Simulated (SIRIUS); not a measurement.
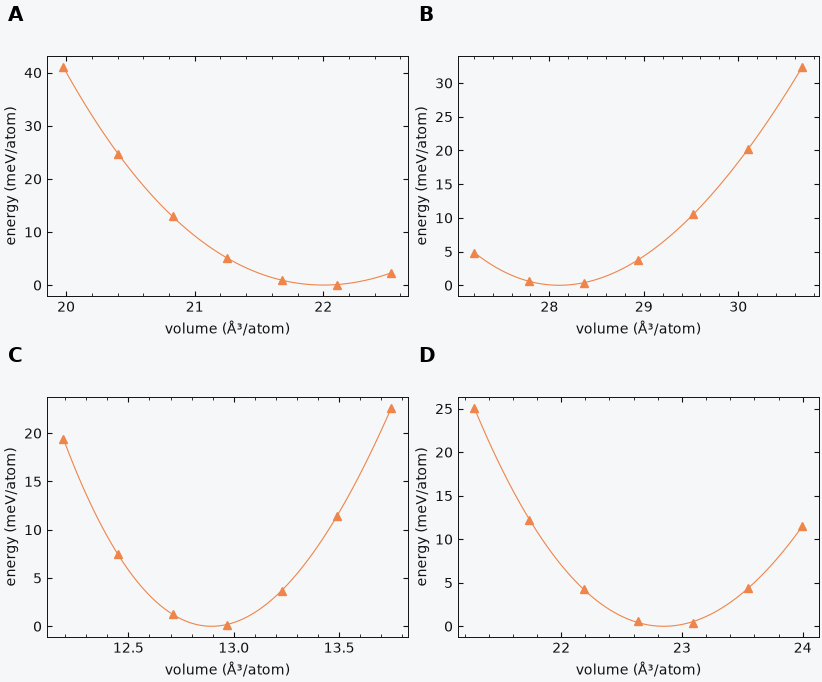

Each panel shows the energy against volume for one of these solids: BeTe, F-43m (No. 216); CdO, Fm-3m (No. 225); CdSe, F-43m (No. 216); Ge, Fd-3m (No. 227).

Calculation (SIRIUS 7.12.0): all-electron LAPW DFT, no spin polarisation; energies at scaled volumes of the given cell, shape and fractions fixed, counted from the fit's minimum, third-order Birch-Murnaghan fit. Level: PBEsol.

Match the panels to the solids.

Answer. A is BeTe (energy from −0.03 meV/atom to 41.10 meV/atom, V0 22 Å³/atom, B0 60.5 GPa); B is CdSe (energy from 0.38 meV/atom to 32.38 meV/atom, V0 28.1 Å³/atom, B0 51.2 GPa); C is CdO (energy from 0.17 meV/atom to 22.60 meV/atom, V0 12.89 Å³/atom, B0 146 GPa); D is Ge (energy from 0.36 meV/atom to 25.10 meV/atom, V0 22.85 Å³/atom, B0 68.1 GPa).

Cost: 4 timed runs behind this (PBEsol equation of state; inputs of 2 atoms) needed 3.2 to 7.3 min of wall time each, on one thread of Arm Neoverse V2 or Intel Xeon 6975P-C (Granite Rapids). The hosts were shared with other jobs, which can slow a run.
